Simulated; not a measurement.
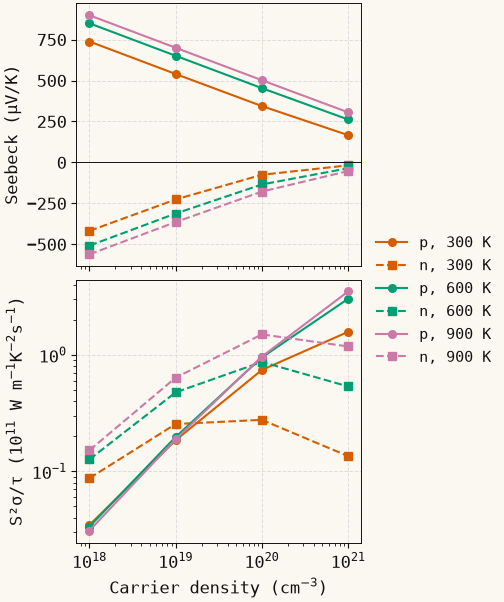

Seebeck coefficient and power factor over the relaxation time against doping (rigid bands, constant relaxation time, mean of three directions).

Input of the run:

```
crystal:
  lattice:
    - [-2.4632701762, 2.4632701762, 3.6420760746]
    - [2.4632701762, -2.4632701762, 3.6420760746]
    - [2.4632701762, 2.4632701762, -3.6420760746]
  atoms:
    - { symbol: Si, position: [0.0, 0.0, 0.0] }
    - { symbol: Si, position: [0.75, 0.25, 0.5] }
    - { symbol: O, position: [0.9741962338, 0.625, 0.8491962338] }
    - { symbol: O, position: [0.375, 0.2241962338, 0.3491962338] }
    - { symbol: O, position: [0.7758037662, 0.125, 0.1508037662] }
    - { symbol: O, position: [0.875, 0.0258037662, 0.6508037662] }
basis:
  ecutwfc: 420
kpoints:
  mp_grid: { grid: [8, 8, 8] }
hamiltonian:
  xc: lda
scf:
  occupations: { method: gaussian, width: 0.02 }
output:
  eigenvalues: true
  states_by_energy: {}
checkpoint:
  read: start.run
  write: ck
  compress: false
  write_wavefunctions: false
  write_every: 100000
```

Command:
```bash
dft run input.yaml --threads 2 --pin off --max-ram 6144MiB --backend cpu --events-out ev --progress --plain --runs-dir out
```

What are the Seebeck coefficients at 300 K and 10¹⁹ cm⁻³, and what do they say about the bands?

Answer. At 300 K and 10¹⁹ cm⁻³ the Seebeck coefficient is 540 μV/K for holes and −226 μV/K for electrons; the larger size for holes shows the larger density-of-states mass of the valence band.

Which case has the largest power factor over τ?

Answer. The largest power factor over τ is for p type at 10²¹ cm⁻³ and 900 K, about 3.5 × 10¹¹ W m⁻¹ K⁻² s⁻¹.

The bands are interpolated from a finite k mesh, so the values are approximate.

Time and hardware: the run behind this (6 atoms in its input, 2 SCF iterations) took 20 min on 2 threads of Intel Xeon 6975P-C (Granite Rapids), with a peak memory of 1.5 GiB. The host was shared, and the program was a development build.
